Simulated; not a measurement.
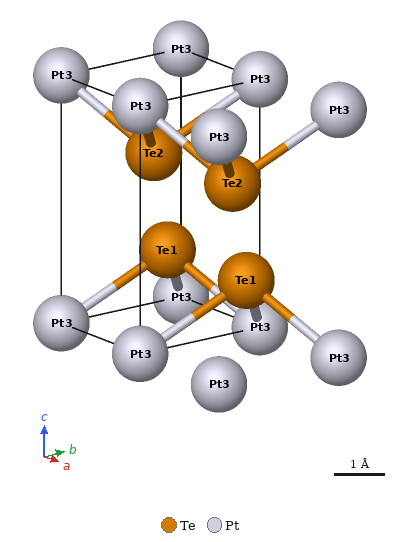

Fig. 1: The input geometry (ball-and-stick view of the cell of the calculation, repeated 2 × 1 × 1, seen slightly off an axis; atoms are numbered from 1 in the order of the input). An atom can appear more than once, as a periodic image.

## PtTe$_{2}$: density-of-states calculation (part 1 of 2)

- system: PtTe$_{2}$ (3 atoms in the cell)
- method: DFT PBE0, scalar-relativistic, plane waves, PAW, no spin polarisation

The structure derives from an entry of the Crystallography Open Database. Figures and captions count atoms from 1; the log counts them from 0 in places.

**Output**
```
Warning: output.stress: scf.convergence.dr2_threshold = 1e-7 eV (the SCF's general default) is looser than the 3e-10 eV advised for a printed stress (1e-10 eV for each atom of the cell: 3). What an SCF threshold leaves in a stress goes as its square root, and in the free energy as the threshold itself, and one threshold admits the most on a small cell: of the crystals measured, under no hybrid functional and no lock of the moments, on runs that ended without the residual-converged pass, on stresses that held no estimate of that error, the worst erred by over 100 MPa in a component at 1e-7 eV an atom and by under 5 at 1e-10. Set scf.convergence.dr2_threshold to 3e-10 eV or tighter. The threshold is an SCF's pass mark: one that does not reach it within its budget of iterations ends unconverged, or closes short of it on a stop that the run arms, and scf.convergence.dr2_threshold's page says what that costs each kind of run
Warning: output.stress: scf.exx.energy_threshold = 1e-6 eV is looser than the 3e-8 eV advised for a stress under a hybrid functional (1e-8 eV for each atom of the cell: 3). Every SCF of the exchange loop can meet its threshold on dr2 while the loop round them stops early: no threshold on dr2 bounds what that leaves in the stress. Set scf.exx.energy_threshold to 3e-8 eV or tighter. The threshold is the loop's pass mark: a loop that does not reach it within its budget of cycles ends unconverged, and scf.exx.energy_threshold's page has the law
scf.n_extra_bands = 11 over 25 filled bands (N_el = 50.0): the run solves 36 bands
Engine: dft, aarch64-unknown-linux-gnu
Pseudopotentials: kind: paw
Pseudopotential: Te, paw, valence charge 16, recommended cutoff 420 eV (normal), Te.paw
Pseudopotential: Pt, paw, valence charge 18, recommended cutoff 420 eV (normal), Pt.paw
Functional definition: PBE0
  parameter a = 0.25
  parameter kappa = 0.804
  parameter beta = 0.06672455060314922
  exchange = (1 - a)*pbe_x(kappa = kappa, mu = beta*pi^2/3) + a*exact_x
  correlation = pbe_c(beta = beta)
Crystal: 3 atoms, lattice volume = 72.871 Å³
Basis set: ecut = 420 eV, 1409 PW (Γ), exchange–correlation on 60×60×72 points (8 copies of the dense FFT grid, shifted against one another)
Bands: 36, of which v1, the nominal top of the filled ones, is band 25 counted from 1 (24 counted from 0)
Symmetry: 12 space group operations
Space group: P-3m1 (ITA 164), of the structure as read, at distance tolerance 4.2e-5 Å
k-points: 24 of 144
Non-local potential: Te, projectors of the file, l = 0: 2, l = 1: 2, l = 2: 2, l = 3: 2
Non-local potential: Pt, projectors of the file, l = 0: 3, l = 1: 2, l = 2: 2, l = 3: 1
PAW form: soft (Blöchl's): semilocal exchange-correlation on the pseudo side does not see the compensation charge
PAW frozen core: Te, regenerated for the run's functional, and the local potential with it (the file was generated under x = pbe(κ = 0.804, μ = 0.2195149727645171), c = pbe(β = 0.06672455060314922))
PAW frozen core: Pt, regenerated for the run's functional, and the local potential with it (the file was generated under x = pbe(κ = 0.804, μ = 0.2195149727645171), c = pbe(β = 0.06672455060314922))
PAW one-centre angular grid: Te, 590 points (default); XC on 64 Gauss nodes
PAW one-centre angular grid: Pt, 590 points (default); XC on 64 Gauss nodes
Initial density: superposition of atomic densities (neutral atoms: chi_scale 0, normalization atom), corrected by the library's trained network
Initial wavefunctions: pseudopotential atomic-orbital guess
Functional: x = pbe(κ = 0.804, μ = 0.2195149727645171), c = pbe(β = 0.06672455060314922), warm-up for x = 0.75 pbe(κ = 0.804, μ = 0.2195149727645171) + 0.25 exact, c = pbe(β = 0.06672455060314922)
SCF iter   1: F=—  HF=-26484.057556 eV  |F-HF|=—  |Δ(HF+E_count)|=         —  Δρ=6.14e-3  dr2=3.28e-2  ethr=1.77e-3  ⟨swp⟩=12.5  Hψ=4110  notcnv=0
preconditioner: auto → none  [insulator: Δε(μ)=0.173 eV  Ē_g=12.221 eV  σ=0.050 eV  W_gap=0.84  n_scr=22 (ndim 8)  ℏωp=20.4 eV  f_vac=0.010  D(μ)=0.60/eV (n_scr^D=0)]
SCF iter   2: F=—  HF=-26484.062821 eV  |F-HF|=—  |Δ(HF+E_count)|=   5.27e-3  Δρ=6.47e-3  dr2=6.21e-2  ethr=6.56e-5  ⟨swp⟩=4.1  Hψ=2317  notcnv=0  defer=11
iter 3 solved again at ethr=2.83e-6 eV; its pass at ethr=6.56e-5 eV (dr2=1.41e-3 eV) is discarded
SCF iter   3: F=—  HF=-26484.052106 eV  |F-HF|=—  |Δ(HF+E_count)|=   1.07e-2  Δρ=1.27e-3  dr2=1.45e-3  ethr=2.83e-6  ⟨swp⟩=2.1  Hψ=3479  notcnv=0  defer=1
SCF iter   4: F=—  HF=-26484.051947 eV  |F-HF|=—  |Δ(HF+E_count)|=   1.59e-4  Δρ=5.15e-4  dr2=5.40e-5  ethr=2.83e-6  ⟨swp⟩=2.9  Hψ=1494  notcnv=0
SCF iter   5: F=—  HF=-26484.052036 eV  |F-HF|=—  |Δ(HF+E_count)|=   8.88e-5  Δρ=8.22e-5  dr2=2.59e-6  ethr=1.08e-7  ⟨swp⟩=3.1  Hψ=1905  notcnv=0
SCF iter   6: F=—  HF=-26484.052038 eV  |F-HF|=—  |Δ(HF+E_count)|=   2.16e-6  Δρ=2.64e-5  dr2=2.30e-7  ethr=5.18e-9  ⟨swp⟩=3.0  Hψ=1919  notcnv=0
SCF iter   7: F=—  HF=-26484.052039 eV  |F-HF|=—  |Δ(HF+E_count)|=   5.33e-7  Δρ=6.24e-6  dr2=3.00e-8  ethr=4.60e-10  ⟨swp⟩=3.4  Hψ=1983  notcnv=0
SCF iter   8: F=-26484.052039 eV  HF=-26484.052039 eV  |F-HF|=1.75e-10  |Δ(HF+E_count)|=   2.37e-9  Δρ=1.12e-6  dr2=4.86e-10  ethr=6.00e-11  ⟨swp⟩=3.0  Hψ=1793  notcnv=0
SCF 1 converged in 8 iterations: F = -26484.052039 eV  dr2 = 4.86e-10
  greatest PAW one-centre occupation: 1.000 electrons in one spin orbital (limit 2), on the Pt atom at site 2 (counted from 0), in its partial waves of l = 0
Initial density: handed on by an earlier stage of this run
Initial wavefunctions: those handed on with the density
Functional: x = 0.75 pbe(κ = 0.804, μ = 0.2195149727645171) + 0.25 exact, c = pbe(β = 0.06672455060314922)
Frozen-core exchange: fock
iter 1 solved again at ethr=6.64e-5 eV; its pass at ethr=1.00e-1 eV (dr2=3.32e-2 eV) is discarded
SCF iter   1: F=—  HF=-26490.693566 eV  |F-HF|=—  |Δ(HF+E_count)|=         —  Δρ=6.43e-3  dr2=3.71e-2  ethr=6.64e-5  ⟨swp⟩=4.7  Hψ=4078  notcnv=0
preconditioner: auto → none  [insulator: Δε(μ)=0.691 eV  Ē_g=14.483 eV  σ=0.050 eV  W_gap=0.87  n_scr=22 (ndim 8)  ℏωp=20.4 eV  f_vac=0.009  D(μ)=0.67/eV (n_scr^D=2)]
SCF iter   2: F=—  HF=-26490.693111 eV  |F-HF|=—  |Δ(HF+E_count)|=   4.54e-4  Δρ=6.21e-3  dr2=4.46e-2  ethr=6.64e-5  ⟨swp⟩=3.3  Hψ=2210  notcnv=0
SCF iter   3: F=—  HF=-26490.684795 eV  |F-HF|=—  |Δ(HF+E_count)|=   8.32e-3  Δρ=2.37e-3  dr2=3.64e-3  ethr=6.64e-5  ⟨swp⟩=3.0  Hψ=1845  notcnv=0
SCF iter   4: F=—  HF=-26490.684475 eV  |F-HF|=—  |Δ(HF+E_count)|=   3.20e-4  Δρ=3.50e-4  dr2=2.50e-3  ethr=2.34e-6  ⟨swp⟩=3.0  Hψ=1571  notcnv=0
SCF iter   5: F=—  HF=-26490.684472 eV  |F-HF|=—  |Δ(HF+E_count)|=   3.37e-6  Δρ=9.68e-5  dr2=3.13e-6  ethr=7.00e-8  ⟨swp⟩=3.2  Hψ=1993  notcnv=0
SCF iter   6: F=—  HF=-26490.684471 eV  |F-HF|=—  |Δ(HF+E_count)|=   6.74e-7  Δρ=2.01e-5  dr2=2.80e-7  ethr=6.26e-9  ⟨swp⟩=3.2  Hψ=2126  notcnv=0
SCF iter   7: F=-26490.684471 eV  HF=-26490.684471 eV  |F-HF|=1.07e-8  |Δ(HF+E_count)|=   1.16e-7  Δρ=4.88e-6  dr2=1.14e-8  ethr=5.60e-10  ⟨swp⟩=3.5  Hψ=2064  notcnv=0  defer=2
SCF 2 converged in 7 iterations: F = -26490.684471 eV  dr2 = 1.14e-8
  Residual-converged pass: ⟨swp⟩=3.1  Hψ=1748  notcnv=0  max |occ|·‖R‖ = 6.4e-6 eV (tolerance 6.7e-6 eV)  dr2=1.10e-8  dr2_onsite=4.44e-9  max |Δocc| = 1.4e-10
hybrid outer 1: dexx = +1.323e-2 eV, tail = 6.08e-3 eV
Frozen-core exchange: fock
SCF iter   1: F=—  HF=-26490.700129 eV  |F-HF|=—  |Δ(HF+E_count)|=         —  Δρ=1.05e-3  dr2=3.74e-4  ethr=6.08e-5  ⟨swp⟩=3.0  Hψ=1765  notcnv=0
preconditioner: auto → none  [insulator: Δε(μ)=0.606 eV  Ē_g=14.458 eV  σ=0.050 eV  W_gap=0.89  n_scr=22 (ndim 8)  ℏωp=20.4 eV  f_vac=0.008  D(μ)=0.69/eV (n_scr^D=2)]
SCF iter   2: F=—  HF=-26490.700110 eV  |F-HF|=—  |Δ(HF+E_count)|=   1.84e-5  Δρ=2.52e-4  dr2=1.79e-4  ethr=3.95e-7  ⟨swp⟩=3.8  Hψ=1887  notcnv=0
SCF iter   3: F=—  HF=-26490.700107 eV  |F-HF|=—  |Δ(HF+E_count)|=   3.01e-6  Δρ=3.85e-5  dr2=1.65e-4  ethr=2.48e-8  ⟨swp⟩=3.0  Hψ=1626  notcnv=0
SCF iter   4: F=—  HF=-26490.700826 eV  |F-HF|=—  |Δ(HF+E_count)|=   7.19e-4  Δρ=3.27e-4  dr2=6.70e-5  ethr=1.30e-9  ⟨swp⟩=5.0  Hψ=3299  notcnv=0
SCF iter   5: F=-26490.700815 eV  HF=-26490.700815 eV  |F-HF|=2.83e-8  |Δ(HF+E_count)|=   1.08e-5  Δρ=1.94e-5  dr2=1.92e-5  ethr=1.30e-9  ⟨swp⟩=4.0  Hψ=2417  notcnv=0
SCF 3 stopped early in 5 iterations: F = -26490.700815 eV  dr2 = 1.92e-5
  Residual-converged pass: ⟨swp⟩=3.0  Hψ=1793  notcnv=0  max |occ|·‖R‖ = 6.4e-6 eV (tolerance 6.7e-6 eV)  dr2=1.92e-5  dr2_onsite=9.50e-9  max |Δocc| = 7.3e-12
hybrid outer 2: dexx = +8.939e-4 eV, tail = 2.84e-4 eV, Δε = 9.53e-2 eV (about 8.81e-3 eV left of the loop's levels), ΔF = 5.60e-2 eV/Å (tail 2.60e-2)
Frozen-core exchange: fock
SCF iter   1: F=—  HF=-26490.699967 eV  |F-HF|=—  |Δ(HF+E_count)|=         —  Δρ=1.01e-4  dr2=4.51e-5  ethr=4.14e-7  ⟨swp⟩=4.2  Hψ=1819  notcnv=0
preconditioner: auto → none  [insulator: Δε(μ)=0.588 eV  Ē_g=14.460 eV  σ=0.050 eV  W_gap=0.86  n_scr=22 (ndim 8)  ℏωp=20.4 eV  f_vac=0.009  D(μ)=0.66/eV (n_scr^D=2)]
SCF iter   2: F=—  HF=-26490.699965 eV  |F-HF|=—  |Δ(HF+E_count)|=   1.40e-6  Δρ=1.82e-5  dr2=3.91e-5  ethr=1.15e-8  ⟨swp⟩=3.0  Hψ=1582  notcnv=0
SCF iter   3: F=—  HF=-26490.700889 eV  |F-HF|=—  |Δ(HF+E_count)|=   9.23e-4  Δρ=4.70e-5  dr2=7.92e-6  ethr=1.31e-10  ⟨swp⟩=4.5  Hψ=3077  notcnv=0
SCF iter   4: F=—  HF=-26490.700889 eV  |F-HF|=—  |Δ(HF+E_count)|=   4.84e-7  Δρ=8.44e-6  dr2=6.64e-6  ethr=1.31e-10  ⟨swp⟩=4.0  Hψ=2527  notcnv=0
SCF iter   5: F=—  HF=-26490.700903 eV  |F-HF|=—  |Δ(HF+E_count)|=   1.45e-5  Δρ=1.78e-5  dr2=1.30e-6  ethr=3.61e-11  ⟨swp⟩=4.2  Hψ=2485  notcnv=0
SCF iter   6: F=—  HF=-26490.700903 eV  |F-HF|=—  |Δ(HF+E_count)|=   4.91e-8  Δρ=1.59e-6  dr2=1.15e-6  ethr=3.61e-11  ⟨swp⟩=3.8  Hψ=2115  notcnv=0
Mixer restart at iter 6: flushing history
SCF iter   7: F=—  HF=-26490.700907 eV  |F-HF|=—  |Δ(HF+E_count)|=   3.64e-6  Δρ=7.00e-6  dr2=1.02e-7  ethr=3.72e-12  ⟨swp⟩=4.2  Hψ=2304  notcnv=0
SCF iter   8: F=—  HF=-26490.700907 eV  |F-HF|=—  |Δ(HF+E_count)|=   3.41e-7  Δρ=3.00e-6  dr2=1.87e-8  ethr=3.72e-12  ⟨swp⟩=4.1  Hψ=2144  notcnv=0  defer=1
SCF iter   9: F=—  HF=-26490.700907 eV  |F-HF|=—  |Δ(HF+E_count)|=   3.58e-8  Δρ=2.91e-6  dr2=1.68e-8  ethr=3.72e-12  ⟨swp⟩=4.2  Hψ=2161  notcnv=0  defer=1
SCF iter  10: F=—  HF=-26490.700907 eV  |F-HF|=—  |Δ(HF+E_count)|=   3.80e-9  Δρ=1.21e-6  dr2=2.09e-9  ethr=3.72e-12  ⟨swp⟩=4.0  Hψ=2110  notcnv=0
SCF iter  11: F=-26490.700907 eV  HF=-26490.700907 eV  |F-HF|=2.91e-11  |Δ(HF+E_count)|=  4.07e-10  Δρ=2.20e-7  dr2=5.18e-11  ethr=3.72e-12  ⟨swp⟩=3.3  Hψ=1543  notcnv=0  defer=2
SCF 4 converged in 11 iterations: F = -26490.700907 eV  dr2 = 5.18e-11
  Residual-converged pass: ⟨swp⟩=3.5  Hψ=1840  notcnv=0  max |occ|·‖R‖ = 2.7e-7 eV (tolerance 2.7e-7 eV)  dr2=5.19e-11  dr2_onsite=1.63e-12  max |Δocc| = 1.3e-14
hybrid outer 3: dexx = +7.023e-5 eV, tail = 5.90e-6 eV, Δε = 2.53e-2 eV (about 6.32e-4 eV left of the loop's levels), ΔF = 6.95e-3 eV/Å (tail 2.71e-3)
Frozen-core exchange: fock
SCF iter   1: F=—  HF=-26490.700907 eV  |F-HF|=—  |Δ(HF+E_count)|=         —  Δρ=9.22e-7  dr2=4.91e-10  ethr=2.94e-10  ⟨swp⟩=5.9  Hψ=2139  notcnv=0
preconditioner: auto → none  [insulator: Δε(μ)=0.574 eV  Ē_g=14.462 eV  σ=0.050 eV  W_gap=0.84  n_scr=22 (ndim 8)  ℏωp=20.4 eV  f_vac=0.009  D(μ)=0.60/eV (n_scr^D=0)]
SCF iter   2: F=-26490.700907 eV  HF=-26490.700907 eV  |F-HF|=1.60e-10  |Δ(HF+E_count)|=  2.22e-10  Δρ=5.91e-7  dr2=2.20e-10  ethr=1.62e-12 (applied; sched 1.00e-12)  ⟨swp⟩=3.6  Hψ=1826  notcnv=0
SCF 5 converged in 2 iterations: F = -26490.700907 eV  dr2 = 2.20e-10
  Residual-converged pass: ⟨swp⟩=3.2  Hψ=2002  notcnv=0  max |occ|·‖R‖ = 2.7e-7 eV (tolerance 2.7e-7 eV)  dr2=2.23e-10  dr2_onsite=1.37e-11  max |Δocc| = 4.6e-14
```

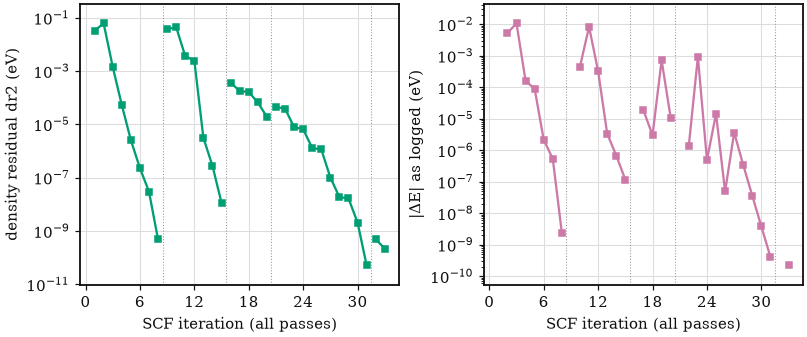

Fig. 2: Convergence of the self-consistent field: density residual dr2 and size of the energy change against the SCF iteration. The run starts with a semilocal functional; after that each stretch between dotted lines is one SCF of the hybrid functional between two exact rebuilds of the exchange operator by the outer loop. Early passes are stopped at a loose threshold. The 5 passes take 2 to 11 iterations each, 33 in all.

Time and hardware: the PBE0 single point behind this (3 atoms in its input) took 40 s (wall time) on 4 threads of Arm Neoverse V1, with a peak memory of 2.1 GiB. The command was `dft run input.yaml --threads 4 --pin off --max-ram 8192MiB --backend cpu --events-out ev --progress --plain --runs-dir out`. The host was shared with other jobs. The program was a development build.
